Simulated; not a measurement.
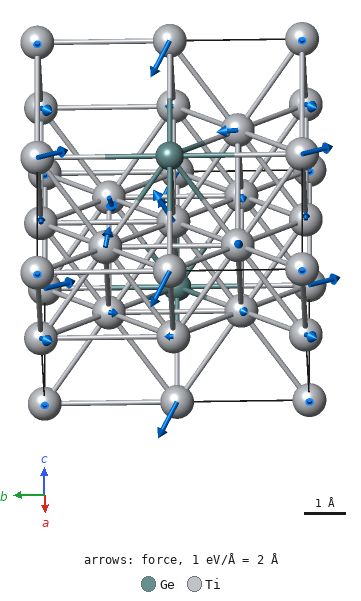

Starting geometry of a defect cell of composition Ti$_{14}$Ge with the computed forces as blue arrows. A ball-and-stick model of the cell of the calculation (origin shifted), seen from a free direction.

Case: Ge on a Ti site beside a Ti vacancy, charge +0, atoms relaxed.

Computed with an electronic-structure code, DFT PBE, scalar-relativistic, plane waves, PAW. Settings: plane-wave cutoff 420 eV; k-point mesh 4 × 4 × 4; occupations gaussian; smearing width 0.1 eV; mesh shifted by (0.5, 0.5, 0.5); no spin polarisation; atoms relaxed in a fixed cell; force threshold 0.02 eV/Å; at most 60 steps.

**Is this structure relaxed? If not, where do the atoms go?**

It isn't relaxed: the largest force vector, on Ti atoms, is 0.51 eV/Å. The atoms end up moving mostly along the starting forces (cosine between the two patterns 0.87). Over 7 geometry steps the energy falls by 1.092 eV per cell of the calculation. The largest force component goes from 0.38 to 0.01 eV/Å. The largest moves, 0.67 Å, are those of Ti atoms. Largest moves by element: Ti 0.67 Å, Ge 0.03 Å. The cell doesn't change. Among the contacts that change: Ti–Ti 2.819 → 3.528 Å, Ge–Ti 3.256 → 3.698 Å, Ti–Ti 3.256 → 2.855 Å, Ge–Ti 3.256 → 2.898 Å. Cost: 58 s on 4 threads of Intel(R) Xeon(R) Platinum 8488C (Sapphire Rapids), with other jobs on the host, peak memory 1.1 GiB.

Limits of the set-up: the periodic images lie only 6.5 Å apart, so the values are limited by the cell's size.
